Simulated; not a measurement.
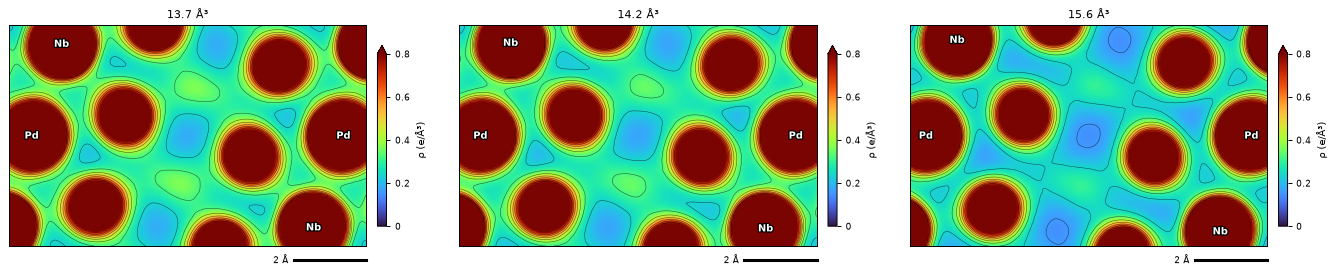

NbPd₃. The valence charge density (pseudo) of cells scaled evenly to different volumes (given per atom above each panel), on the (111) plane of each (indices in the axes of the cell below), at one length scale and on one colour scale.

Computed without spin polarisation.

Method: DFT PBE, scalar-relativistic, plane waves, PAW.

The density is the valence pseudo-density of a PAW calculation; it isn't the true density close to the nuclei.

The largest cell:

```xyz
4
Lattice="-2.0039 2.0039 4.1184 2.0039 -2.0039 4.1184 2.0039 2.0039 -4.1184" Properties=species:S:1:pos:R:3 pbc="T T T"
Nb    0.0000    0.0000    0.0000
Pd    0.0000    2.0039    2.0592
Pd    2.0039    0.0000    2.0592
Pd    0.0000    0.0000    4.1184
```

| volume (Å³/atom) | Nb–Pd contact in the plane (Å) | ρ at its midpoint (e/Å³) | pressure (GPa) | 
| --- | --- | --- | --- |
| 13.73 | 2.664 | 0.358 | 34.9 | 
| 14.20 | 2.693 | 0.340 | 23.7 | 
| 15.13 | 2.751 | ? | ? | 
| 15.60 | 2.779 | 0.293 | 0.0 | 
| 16.54 | 2.834 | 0.269 | −10.0 | 

What values belong in the row with question marks?

Answer. Over the known rows ln ρ falls by 1.69 per Å of Nb–Pd distance (a least-squares line), which gives 0.309 e/Å³ at 2.751 Å; the calculation gives 0.307 e/Å³. For the pressure, a straight line in volume between the neighbouring rows gives 8.0 GPa; the calculation gives 6.5, lower because pressure rises ever faster on compression.

Wall times with 4 atoms in the input: PBE fixed-volume relaxation (4 runs), 83 s to 2 min each; PBE single point, 3.1 min. They ran on one thread of Intel Xeon Platinum 8259CL (Skylake/Cascade Lake). Launch command: `dft run input.yaml --threads 1 --pin off --max-ram 2560MiB --backend cpu --events-out ev --progress --plain --runs-dir out`. The times give a sense of scale, and aren't a controlled comparison. The hosts were shared, so the times are rough. The program was a development build.
